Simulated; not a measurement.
## Geometry relaxation of ZrO2

The run: geometry relaxation of ZrO2 (P4₂/nmc, 6 atoms in the cell). Method and program: DFT, r2SCAN, plane-wave PAW, default files, scalar-relativistic, no spin polarisation.

The structure derives from an entry of the Crystallography Open Database. It belongs to a series of runs on one base structure; here: functional r2SCAN, ions relaxed at fixed cell.

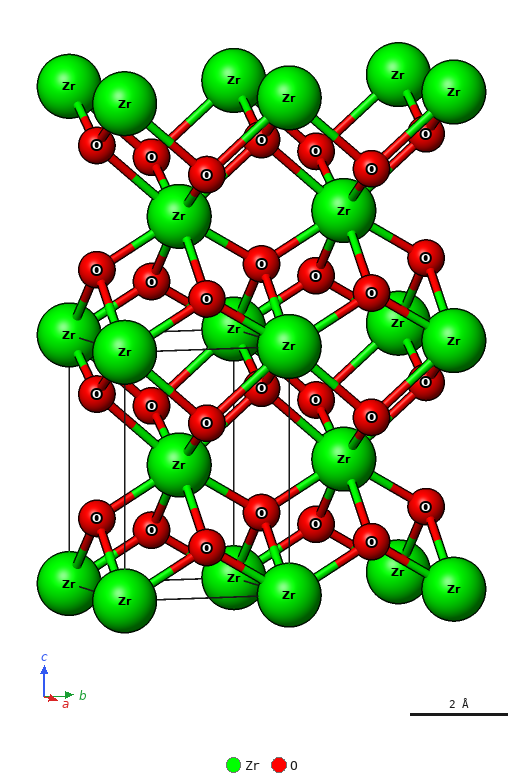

The structure as given in the input (ball-and-stick view of the cell of the calculation, repeated 1 × 2 × 2, seen slightly off an axis).

Results in brief

- outcome: converged
- space group (tolerance 0.01 Å): P4₂/nmc (137)
- electrons treated: 48
- free energy: −10676.2883 eV
- Fermi energy: 13.280 eV
- gap on the k-point mesh: 4.55 eV
- pressure: 2.15 GPa
- final volume: 66.95 Å³
- field gradient V_zz (10²¹ V/m²): Zr 5.52, Zr 5.52, O 0.97, O 0.97, O 0.97, O 0.97
- largest force (length of the vector) at the end: 0.002 eV/Å
- final cell: a = 3.596 Å, b = 3.596 Å, c = 5.177 Å, α = 90.00°, β = 90.00°, γ = 90.00°
- hardware: 1 thread of Arm Neoverse N1, 54 GiB of memory available, shared host
- wall time: 1.9 min
- peak memory: 0.61 GiB

Notes

The program warns: the field gradients leave out spin–orbit coupling; the SCF threshold is looser than advised for the printed stress.

The input
```yaml
crystal:
  lattice:
    - [3.5961, 0.0, 0.0]
    - [0.0, 3.5961, 0.0]
    - [0.0, 0.0, 5.177]
  atoms:
    - { symbol: Zr, position: [0.0, 0.0, 0.0] }
    - { symbol: Zr, position: [0.5, 0.5, 0.5] }
    - { symbol: O, position: [0.0, 0.5, 0.203] }
    - { symbol: O, position: [0.0, 0.5, 0.703] }
    - { symbol: O, position: [0.5, 0.0, 0.297] }
    - { symbol: O, position: [0.5, 0.0, 0.797] }
kpoints:
  mp_grid: { grid: [9, 9, 7] }
scf:
  occupations: { method: fermi_dirac, width: 0.01 }
hamiltonian:
  xc: r2scan
  pseudopotentials: { kind: paw }
output:
  forces: true
  stress: true
  populations: true
  efg:
    quadrupole_moments_barn: { Zr: -0.176, O: -0.02558 }
    contact_densities: true
relax:
  f_tol: 0.02
  max_steps: 60
```

Run as:
```bash
dft run input.yaml --threads 1 --pin off --max-ram 3072MiB --backend cpu --events-out ev --progress --plain --runs-dir out
```

Output
```
Warning: output.stress: scf.convergence.dr2_threshold = 1e-7 eV (the SCF's general default) is looser than the 6e-10 eV advised for a printed stress (1e-10 eV for each atom of the cell: 6). What an SCF threshold leaves in a stress goes as its square root, and in the free energy as the threshold itself, and one threshold admits the most on a small cell: of the crystals measured, under no hybrid functional and no lock of the moments, on runs that ended without the residual-converged pass, on stresses that held no estimate of that error, the worst erred by over 100 MPa in a component at 1e-7 eV an atom and by under 5 at 1e-10. Every solve of this run answers to scf.convergence.dr2_threshold, and the tensor of one is reported: a single SCF on the reported geometry and on this run's grids (its basis.xc_grid and basis.ecutrho_ratio typed), with scf.convergence.dr2_threshold at 6e-10 eV or tighter, prints it and tightens no other solve. Else set scf.convergence.dr2_threshold to 6e-10 eV or tighter. The threshold is an SCF's pass mark: one that does not reach it within its budget of iterations ends unconverged, or closes short of it on a stop that the run arms, and scf.convergence.dr2_threshold's page says what that costs each kind of run
Zr: output.efg is read without spin–orbit coupling, which moves field gradients at and beside such atoms by some per cent and up to a factor of two; PAW files take it under magnetization.noncollinear and magnetization.spin_orbit
Engine: dft, aarch64-unknown-linux-gnu
Pseudopotentials: kind: paw
Pseudopotential: Zr, paw, valence charge 12, recommended cutoff 500 eV (meta_gga), Zr.paw
Pseudopotential: O, paw, valence charge 6, recommended cutoff 500 eV (meta_gga), O.paw
Functional definition: r2SCAN
  parameter k0 = 0.174
  parameter k1 = 0.065
  parameter a1 = 4.9479
  exchange = r2scan_x(k0 = k0, k1 = k1, a1 = a1)
  correlation = r2scan_c
Crystal: 6 atoms, lattice volume = 66.949 Å³
Basis set: ecut = 500 eV, 1715 PW (Γ), exchange–correlation on 108×108×160 points (64 copies of the dense FFT grid, shifted against one another)
Bands: 30, of which v1, the nominal top of the filled ones, is band 24 counted from 1 (23 counted from 0)
Symmetry: 16 space group operations
Space group: P42/nmc (ITA 137), of the structure as read, at distance tolerance 4.1e-5 Å
k-points: 60 of 567
Non-local potential: Zr, projectors of the file, l = 0: 3, l = 1: 2, l = 2: 2, l = 3: 2
Non-local potential: O, projectors of the file, l = 0: 2, l = 1: 2, l = 2: 1
PAW form: soft (Blöchl's): semilocal exchange-correlation on the pseudo side does not see the compensation charge
PAW frozen core: Zr, regenerated for the run's functional (the file was generated under x = pbe(κ = 0.804, μ = 0.2195149727645171), c = pbe(β = 0.06672455060314922))
PAW frozen core: O, regenerated for the run's functional (the file was generated under x = pbe(κ = 0.804, μ = 0.2195149727645171), c = pbe(β = 0.06672455060314922))
PAW one-centre angular grid: Zr, 590 points (default); XC on 160 Gauss nodes
PAW one-centre angular grid: O, 302 points (default); XC on 160 Gauss nodes
Initial density: superposition of atomic densities (neutral atoms: chi_scale 0, normalization atom), corrected by the library's trained network
Initial wavefunctions: pseudopotential atomic-orbital guess
Functional: x = r2scan, c = r2scan; τ floored in thin density (d = 2e-4 eV/Å³)
SCF iter   1: F=—  HF=-10676.158702 eV  |F-HF|=—  |Δ(HF+E_count)|=         —  Δρ=1.52e-2  dr2=1.83e-1  dr2_τ=3.87e-1  ethr=1.77e-3  ⟨swp⟩=6.0  Hψ=7460  notcnv=0
preconditioner: auto → Resta (q_TF=auto, 2.581 Å⁻¹)  ε∞=3.8  [insulator: Δε(μ)=4.863 eV  Ē_g=17.878 eV  σ=0.010 eV  W_gap=1.00  n_scr=20 (ndim 8)  ℏωp=30.1 eV  f_vac=0.019  D(μ)=0.00/eV (n_scr^D=0)  ε∞_Penn≈3.8]
SCF iter   2: F=—  HF=-10676.286753 eV  |F-HF|=—  |Δ(HF+E_count)|=   1.28e-1  Δρ=6.62e-3  dr2=1.27e-2  dr2_τ=6.54e-3  ethr=3.82e-4  ⟨swp⟩=2.0  Hψ=3447  notcnv=0  defer=120
SCF iter   3: F=—  HF=-10676.286459 eV  |F-HF|=—  |Δ(HF+E_count)|=   2.93e-4  Δρ=2.77e-3  dr2=2.37e-3  dr2_τ=3.50e-4  ethr=2.65e-5  ⟨swp⟩=2.1  Hψ=3355  notcnv=0  defer=120
SCF iter   4: F=—  HF=-10676.286517 eV  |F-HF|=—  |Δ(HF+E_count)|=   5.81e-5  Δρ=3.92e-4  dr2=4.23e-5  dr2_τ=1.08e-5  ethr=4.94e-6  ⟨swp⟩=2.0  Hψ=3220  notcnv=0  defer=120
iter 5 did not close the SCF: its close was put off for the readings that it lacked (scf_convergence_deferred on its scf_iter line)
SCF iter   5: F=-10676.286541 eV  HF=-10676.286543 eV  |F-HF|=2.29e-6  |Δ(HF+E_count)|=   2.56e-5  Δρ=8.44e-5  dr2=4.16e-6  dr2_τ=3.69e-7  ethr=8.81e-8  ⟨swp⟩=2.0  Hψ=3080  notcnv=0  defer=120
SCF iter   6: F=-10676.286543 eV  HF=-10676.286543 eV  |F-HF|=3.42e-7  |Δ(HF+E_count)|=   1.09e-7  Δρ=2.57e-5  dr2=4.65e-7  dr2_τ=3.31e-8  ethr=8.67e-9  ⟨swp⟩=2.0  Hψ=6032  notcnv=0
SCF 1 converged in 6 iterations: F = -10676.286543 eV  dr2 = 4.65e-7
  greatest PAW one-centre occupation: 0.990 electrons in one spin orbital (limit 2), on the Zr atom at site 1 (counted from 0), in its partial waves of l = 1
relax step   1: F+E_penalty+E_count = -10676.28654264 eV  Δ(F+E_penalty+E_count) = +0.000e0 eV  max|allowed force component| = 6.425e-2 eV/Å  Δτ_max = 0.0000 Å  (6 SCF iters, dr2 threshold 1.00e-5 eV, accepted)
Initial density: handed on by an earlier stage of this run
Initial wavefunctions: those handed on with the density
iter 1 solved again at ethr=3.08e-7 eV; its pass at ethr=3.10e-3 eV (dr2=1.48e-4 eV) is discarded
SCF iter   1: F=—  HF=-10676.287504 eV  |F-HF|=—  |Δ(HF+E_count)|=         —  Δρ=5.91e-4  dr2=1.57e-4  dr2_τ=3.50e-3  ethr=3.08e-7  ⟨swp⟩=2.0  Hψ=5644  notcnv=0  defer=120
preconditioner: auto → Resta (q_TF=auto, 2.581 Å⁻¹)  ε∞=3.9  [insulator: Δε(μ)=4.551 eV  Ē_g=17.702 eV  σ=0.010 eV  W_gap=1.00  n_scr=20 (ndim 8)  ℏωp=30.1 eV  f_vac=0.019  D(μ)=0.00/eV (n_scr^D=0)  ε∞_Penn≈3.9]
SCF iter   2: F=—  HF=-10676.287512 eV  |F-HF|=—  |Δ(HF+E_count)|=   7.93e-6  Δρ=3.30e-4  dr2=5.20e-5  dr2_τ=5.50e-6  ethr=3.08e-7  ⟨swp⟩=2.0  Hψ=2880  notcnv=0  defer=120
SCF iter   3: F=—  HF=-10676.287510 eV  |F-HF|=—  |Δ(HF+E_count)|=   1.19e-6  Δρ=1.62e-4  dr2=1.21e-5  dr2_τ=2.85e-6  ethr=1.08e-7  ⟨swp⟩=2.0  Hψ=2640  notcnv=0  defer=120
SCF iter   4: F=—  HF=-10676.287510 eV  |F-HF|=—  |Δ(HF+E_count)|=   1.23e-7  Δρ=4.22e-5  dr2=5.01e-7  dr2_τ=1.01e-7  ethr=2.52e-8  ⟨swp⟩=2.0  Hψ=2638  notcnv=0  defer=120
SCF iter   5: F=—  HF=-10676.287511 eV  |F-HF|=—  |Δ(HF+E_count)|=   4.39e-7  Δρ=2.33e-5  dr2=1.55e-7  dr2_τ=2.23e-8  ethr=2.08e-10  ⟨swp⟩=4.2  Hψ=6384  notcnv=0
SCF iter   6: F=-10676.287511 eV  HF=-10676.287511 eV  |F-HF|=6.78e-10  |Δ(HF+E_count)|=   1.52e-7  Δρ=2.29e-6  dr2=1.27e-9  dr2_τ=1.42e-10  ethr=2.08e-10  ⟨swp⟩=4.0  Hψ=5655  notcnv=0
SCF 2 converged in 6 iterations: F = -10676.287511 eV  dr2 = 1.27e-9
relax step   2: F+E_penalty+E_count = -10676.28751102 eV  Δ(F+E_penalty+E_count) = -9.684e-4 eV  max|allowed force component| = 4.425e-2 eV/Å  Δτ_max = 0.0045 Å  (6 SCF iters, accepted)
SCF iter   1: F=—  HF=-10676.288253 eV  |F-HF|=—  |Δ(HF+E_count)|=         —  Δρ=1.29e-3  dr2=7.32e-4  dr2_τ=1.70e-2  ethr=1.59e-5  ⟨swp⟩=3.0  Hψ=4153  notcnv=0  defer=120
preconditioner: auto → Resta (q_TF=auto, 2.581 Å⁻¹)  ε∞=3.9  [insulator: Δε(μ)=4.543 eV  Ē_g=17.719 eV  σ=0.010 eV  W_gap=1.00  n_scr=20 (ndim 8)  ℏωp=30.1 eV  f_vac=0.020  D(μ)=0.00/eV (n_scr^D=0)  ε∞_Penn≈3.9]
SCF iter   2: F=—  HF=-10676.288344 eV  |F-HF|=—  |Δ(HF+E_count)|=   9.04e-5  Δρ=7.19e-4  dr2=2.53e-4  dr2_τ=2.47e-5  ethr=1.52e-6  ⟨swp⟩=2.0  Hψ=3480  notcnv=0  defer=120
SCF iter   3: F=—  HF=-10676.288340 eV  |F-HF|=—  |Δ(HF+E_count)|=   3.54e-6  Δρ=3.52e-4  dr2=5.54e-5  dr2_τ=1.39e-5  ethr=5.27e-7  ⟨swp⟩=2.0  Hψ=2640  notcnv=0  defer=120
SCF iter   4: F=—  HF=-10676.288343 eV  |F-HF|=—  |Δ(HF+E_count)|=   2.27e-6  Δρ=1.01e-4  dr2=2.86e-6  dr2_τ=5.76e-7  ethr=1.15e-7  ⟨swp⟩=2.0  Hψ=2637  notcnv=0  defer=120
SCF iter   5: F=—  HF=-10676.288345 eV  |F-HF|=—  |Δ(HF+E_count)|=   1.95e-6  Δρ=6.12e-5  dr2=1.05e-6  dr2_τ=1.50e-7  ethr=5.96e-9  ⟨swp⟩=2.5  Hψ=2431  notcnv=0  defer=120
SCF iter   6: F=-10676.288345 eV  HF=-10676.288345 eV  |F-HF|=3.23e-9  |Δ(HF+E_count)|=   8.99e-7  Δρ=8.37e-6  dr2=1.62e-8  dr2_τ=2.11e-9  ethr=2.08e-10  ⟨swp⟩=3.0  Hψ=7454  notcnv=0
SCF 3 converged in 6 iterations: F = -10676.288345 eV  dr2 = 1.62e-8
relax step   3: F+E_penalty+E_count = -10676.28834545 eV  Δ(F+E_penalty+E_count) = -8.344e-4 eV  max|allowed force component| = 2.363e-3 eV/Å  Δτ_max = 0.0098 Å  (6 SCF iters, accepted)
NSCF: frozen V_eff on 60 k-points
the band table was solved once a step of the walk had ended and its energy, with any forces and stress, was formed, with the checks that follow a solve (8663 applications of the Hamiltonian). They found nothing against the state; the energy, forces and stress were not computed again (output.eigenvalues in the input reference)
iter 1 solved again at ethr=3.37e-11 eV; its pass at ethr=3.10e-3 eV (dr2=1.62e-8 eV) is discarded
SCF iter   1: F=—  HF=-10676.288345 eV  |F-HF|=—  |Δ(HF+E_count)|=         —  Δρ=8.37e-6  dr2=1.62e-8  dr2_τ=2.11e-9  ethr=3.37e-11  ⟨swp⟩=1.0  Hψ=7785  notcnv=0
preconditioner: auto → Resta (q_TF=auto, 2.581 Å⁻¹)  ε∞=3.9  [insulator: Δε(μ)=4.552 eV  Ē_g=17.722 eV  σ=0.010 eV  W_gap=1.00  n_scr=20 (ndim 8)  ℏωp=30.1 eV  f_vac=0.020  D(μ)=0.00/eV (n_scr^D=0)  ε∞_Penn≈3.9]
SCF iter   2: F=-10676.288345 eV  HF=-10676.288345 eV  |F-HF|=1.75e-10  |Δ(HF+E_count)|=   5.42e-9  Δρ=4.44e-6  dr2=4.62e-9  dr2_τ=4.78e-10  ethr=3.37e-11  ⟨swp⟩=3.0  Hψ=4319  notcnv=0
SCF 4 converged in 2 iterations: F = -10676.288345 eV  dr2 = 4.62e-9
```

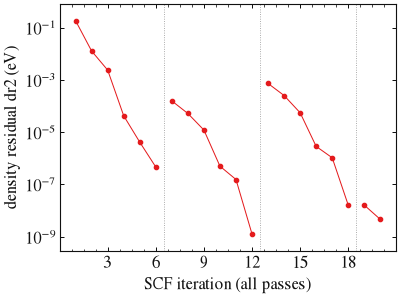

Convergence of the self-consistent field: density residual dr2 against the SCF iteration. Dotted lines part the SCF passes that the log prints in full.

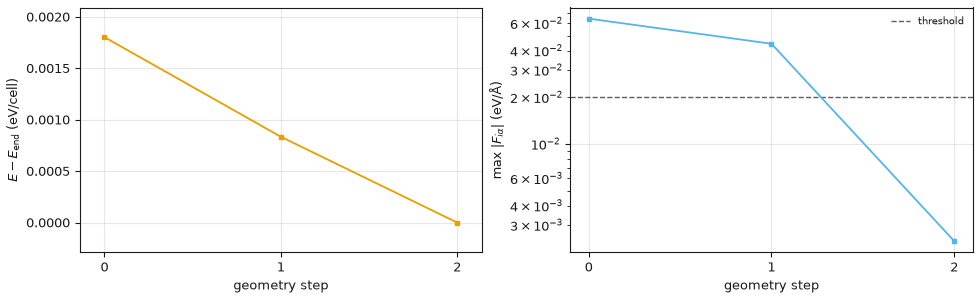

Progress of the relaxation, step by step (the first geometry is step 0 here and step 1 in the log). The energy falls by 1.8 meV per cell of the calculation in 2 geometry steps. Largest force component: 0.064 eV/Å at the start, 0.0024 eV/Å at the end. The largest moves, 0.014 Å, are those of O3, O4, O5 and O6. Zr stays in place. The lattice vectors keep their values. Distances before and after: Zr1–O4 2.366 → 2.375 Å, Zr1–O3 2.083 → 2.075 Å. The space group stays P4_2/nmc (No. 137). (Atoms are counted from 1 in the order of the input.)

```
NSCF: frozen V_eff on 60 k-points
the band table was solved once a step of the walk had ended and its energy, with any forces and stress, was formed, with the checks that follow a solve (7235 applications of the Hamiltonian). They found nothing against the state; the energy, forces and stress were not computed again (output.eigenvalues in the input reference)
SCF converged after 2 iterations
Free energy (F): -10676.288345 eV
Harris-Foulkes:  -10676.288345 eV  (|F-HF|=1.75e-10)
Internal energy: -10676.288345 eV  (E = F + TS)
E sigma→0 (E₀):  -10676.288345 eV
Fermi energy:    13.279788 eV
--- Per-component energies (eV) ---
  E_band       = -175.965855
  E_kinetic    = 1379.846744
  E_local      = -2329.519220  (includes V_loc(G=0)·N_el)
  E_nonlocal   = 339.295604
  E_hartree    = 770.771406
  E_xc         = -611.421851
  E_vxc        = -853.049178  (∫ρ·V_xc dr)
  E_paw        = -6579.352396  (= ΣΔE_a)
  E_vpaw       = -305.870580  (= ΣTr[D̂ρ^β])
  E_aug_tail   = 0.004093  (compensation charges beyond the density's cutoff)
  E_vtau       = 51.783335  (kinetic-family band-sum trace: ∫τ·v_τ [+ j·A + Jᵃ·Aᵃ] dr)
  E_ewald      = -3645.455479
  E_core_change = -0.457247  (= ΣΔE_core)
  E_smearing   = -0.000000  (= −TS)
  E_closure    = -0.000000  (closes the sum)
  Σ components = -10676.288345   (vs F -10676.288345, Δ=0.00e0)
--- Forces (eV/Å), atoms counted from 1 ---
  atom   1  Zr     0.00000000     0.00000000    -0.00000000
  atom   2  Zr     0.00000000     0.00000000     0.00000000
  atom   3  O      0.00000000     0.00000000     0.00243304
  atom   4  O      0.00000000     0.00000000     0.00243304
  atom   5  O      0.00000000     0.00000000    -0.00243304
  atom   6  O      0.00000000     0.00000000    -0.00243304
  max |Σ_I F_I| component: 1.04e-16 eV/Å
--- Stress (GPa, compression-positive) ---
        1.564743       0.000000       0.000000
        0.000000       1.564743       0.000000
        0.000000       0.000000       3.313379
  P = ⅓ Tr σ = 2.1476 GPa (21.476 kbar)
--- PAW observables at the nuclei: V_zz in 10²¹ V/m², potentials from the cell's mean, atoms counted from 1 ---
  atom   1  Zr V_zz =    +5.523234   η = 0.0000   by run symmetry: allowed   C_q = -23.5050 MHz
            electrostatic potential = -5925.548484 V   contact ρ = 490168.855153 e/Å³
  atom   2  Zr V_zz =    +5.523234   η = 0.0000   by run symmetry: allowed   C_q = -23.5050 MHz
            electrostatic potential = -5925.548484 V   contact ρ = 490168.855153 e/Å³
  atom   3  O  V_zz =    +0.968515   η = 0.1177   by run symmetry: allowed   C_q = -0.5990 MHz
            electrostatic potential = -628.841040 V   contact ρ = 2151.607834 e/Å³
  atom   4  O  V_zz =    +0.968515   η = 0.1177   by run symmetry: allowed   C_q = -0.5990 MHz
            electrostatic potential = -628.841040 V   contact ρ = 2151.607834 e/Å³
  atom   5  O  V_zz =    +0.968515   η = 0.1177   by run symmetry: allowed   C_q = -0.5990 MHz
            electrostatic potential = -628.841040 V   contact ρ = 2151.607834 e/Å³
  atom   6  O  V_zz =    +0.968515   η = 0.1177   by run symmetry: allowed   C_q = -0.5990 MHz
            electrostatic potential = -628.841040 V   contact ρ = 2151.607834 e/Å³
--- Band table (eV; the first three rows and the last of 60) ---
  k-point 0: bands = ["-37.8999", "-37.8419", "-15.8055", "-15.2017", "-15.2017", "-15.0869", "-15.0448", "-15.0448", "-7.6009", "-6.4020", "-5.6631", "-5.4319", "5.9678", "6.2280", "6.3910", "6.3910", "8.4783", "8.4783", "9.6616", "9.6616", "10.3867", "10.8364", "10.8364", "10.8580", "15.5468", "16.0677", "16.7464", "16.7955", "18.2472", "18.6109"]
  k-point 1: bands = ["-37.8970", "-37.8447", "-15.7746", "-15.1940", "-15.1940", "-15.1283", "-15.0527", "-15.0527", "-7.5092", "-6.3587", "-5.7734", "-5.4800", "6.1364", "6.4219", "6.4491", "6.4491", "8.2329", "8.2329", "9.8688", "9.8688", "10.0663", "10.5493", "10.8534", "10.8534", "15.5993", "16.1516", "16.7215", "16.7627", "18.5088", "18.8954"]
  k-point 2: bands = ["-37.8890", "-37.8528", "-15.6858", "-15.2404", "-15.1726", "-15.1726", "-15.0746", "-15.0746", "-7.2525", "-6.2345", "-6.0632", "-5.6228", "6.6215", "6.6215", "6.6247", "6.9707", "7.7726", "7.7726", "9.2749", "9.7656", "10.2016", "10.2016", "10.8917", "10.8917", "15.7505", "16.3701", "16.5228", "16.8074", "19.1147", "19.5792"]
  k-point 59: bands = ["-37.8361", "-37.8357", "-15.6635", "-15.6527", "-15.5521", "-15.5348", "-15.2166", "-15.2164", "-5.8962", "-5.8743", "-5.7554", "-5.7252", "6.5566", "6.5950", "7.2118", "7.2635", "8.7230", "8.8871", "9.0938", "9.3280", "9.7267", "9.7690", "10.8080", "10.8352", "16.6392", "16.6452", "17.0575", "17.0731", "18.0393", "18.1609"]
--- Relaxed structure (3 steps of the walk, 3 accepted, 0 SCFs on fresh bases) ---
  F+E_penalty+E_count = -10676.28834545 eV   max|allowed force component| = 2.363e-3 eV/Å
  atoms:
    - { symbol: Zr, position: [2.7893788067675688e-37, -1.0460170525378383e-36, -2.7923563775301124e-20] }
    - { symbol: Zr, position: [0.5, 0.5, 0.5] }
    - { symbol: O, position: [7.182650427426491e-36, 0.5, 0.2002358238441966] }
    - { symbol: O, position: [-7.461588308103246e-36, 0.5, 0.7002358238441966] }
    - { symbol: O, position: [0.5, 2.0920341050756767e-37, 0.2997641761558034] }
    - { symbol: O, position: [0.5, 5.230085262689191e-37, 0.7997641761558035] }
--- Löwdin populations: 6 sites ---
  site symbol       q [e]
     0     Zr     10.4597
     1     Zr     10.4597
     2      O      6.7185
     3      O      6.7185
     4      O      6.7185
     5      O      6.7185
  spilling = 0.004305 (of n_electrons = 48.000000)
```

File populations.tsv
```
# site	symbol	l	j	q
# orbitals = lowdin
# n_electrons = 48.000000
# spilling = 0.004305
0	Zr	0_4S	-	1.952464
0	Zr	0_5S	-	0.400653
0	Zr	1_4P	-	5.978754
0	Zr	2_4D	-	2.127785
1	Zr	0_4S	-	1.952464
1	Zr	0_5S	-	0.400653
1	Zr	1_4P	-	5.978754
1	Zr	2_4D	-	2.127785
2	O	0_2S	-	1.723194
2	O	1_2P	-	4.995324
3	O	0_2S	-	1.723194
3	O	1_2P	-	4.995324
4	O	0_2S	-	1.723194
4	O	1_2P	-	4.995324
5	O	0_2S	-	1.723194
5	O	1_2P	-	4.995324
```

Trajectory as extended XYZ (Å, eV, eV/Å), 3 frames, from step=1 to step=3
```
6
Lattice="3.5961 0.0000 0.0000 0.0000 3.5961 0.0000 0.0000 0.0000 5.1770" Properties=species:S:1:pos:R:3:forces:R:3 step=1 energy=-10676.28654
Zr    0.0000    0.0000    0.0000    0.0000   0.0000   0.0000
Zr    1.7980    1.7980    2.5885    0.0000   0.0000   0.0000
O     0.0000    1.7980    1.0509    0.0000   0.0000  -0.0643
O     0.0000    1.7980    3.6394    0.0000   0.0000  -0.0643
O     1.7980    0.0000    1.5376    0.0000   0.0000   0.0643
O     1.7980    0.0000    4.1261    0.0000   0.0000   0.0643
6
Lattice="3.5961 0.0000 0.0000 0.0000 3.5961 0.0000 0.0000 0.0000 5.1770" Properties=species:S:1:pos:R:3:forces:R:3 step=2 energy=-10676.28751
Zr    0.0000    0.0000    0.0000    0.0000   0.0000   0.0000
Zr    1.7980    1.7980    2.5885    0.0000   0.0000   0.0000
O     0.0000    1.7980    1.0465    0.0000   0.0000  -0.0442
O     0.0000    1.7980    3.6350    0.0000   0.0000  -0.0442
O     1.7980    0.0000    1.5420    0.0000   0.0000   0.0442
O     1.7980    0.0000    4.1305    0.0000   0.0000   0.0442
6
Lattice="3.5961 0.0000 0.0000 0.0000 3.5961 0.0000 0.0000 0.0000 5.1770" Properties=species:S:1:pos:R:3:forces:R:3 step=3 energy=-10676.28835
Zr    0.0000    0.0000    0.0000    0.0000   0.0000   0.0000
Zr    1.7980    1.7980    2.5885    0.0000   0.0000   0.0000
O     0.0000    1.7980    1.0366    0.0000   0.0000   0.0024
O     0.0000    1.7980    3.6251    0.0000   0.0000   0.0024
O     1.7980    0.0000    1.5519    0.0000   0.0000  -0.0024
O     1.7980    0.0000    4.1404    0.0000   0.0000  -0.0024
```
